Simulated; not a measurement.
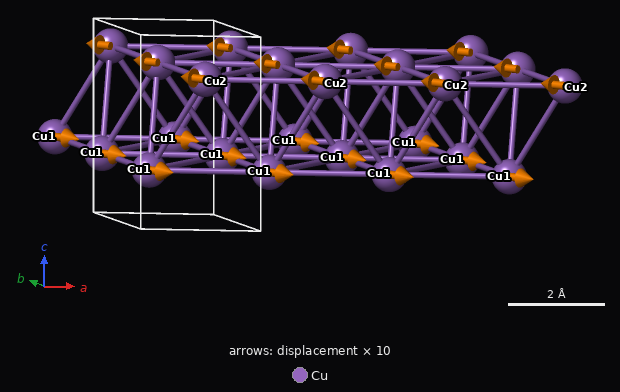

A relaxation of solid Cu (set up in P6_3/mmc) (coarse preliminary run). The starting structure is drawn; orange arrows show the displacements, magnified 10 times.

A ball-and-stick model of the cell of the calculation, repeated 4 × 3 × 1 with one cell outlined, seen slightly off an axis.

Case: input drawn at random.

Level of theory: DFT PBE, scalar-relativistic, plane waves, PAW.

Input
```yaml
crystal:
  lattice:
    - [2.5340966698, 0.0, 0.0]
    - [-1.2670483349, 2.1945920917, 0.0]
    - [0.0, 0.0, 4.112571]
  atoms:
    - { symbol: Cu, position: [0.3333333333, 0.6666666667, 0.25] }
    - { symbol: Cu, position: [0.6666666667, 0.3333333333, 0.75] }
basis:
  ecutwfc: 420
kpoints:
  mp_grid: { grid: [2, 2, 4], shift: [0.5, 0.5, 0] }
hamiltonian:
  xc: pbe
scf:
  occupations: { method: gaussian, width: 0.1 }
output:
  forces: true
  stress: true
  eigenvalues: true
relax:
  adjacent_minimum: "off"
  f_tol: 0.04
  max_steps: 30
```

Command:
```bash
dft run input.yaml --threads 1 --pin off --max-ram 1331MiB --backend cpu --events-out ev --progress --plain --runs-dir out
```

Q: Describe the change and its energy.

A: The largest moves, 0.064 Å, are those of Cu1 and Cu2. Cu1 goes along [1 −1 0]. The lattice vectors keep their values. Some distances before and after: Cu1–Cu2 2.524 → 2.451 Å, Cu1–Cu2 (another image) 2.524 → 2.564 Å. The space group (tolerance 0.01 Å) goes from P6_3/mmc (No. 194) to Cmcm (No. 63). The energy falls by 8.8 meV per atom in 2 accepted moves (3 points after the start). Largest force component: 0.25 eV/Å at the start, 0.026 eV/Å at the end. 1 step only repeated the SCF at the same geometry. The run took about 4 core-seconds on a shared host.

Limits of the set-up: the k-point mesh may be coarse for a cell with partly filled bands.
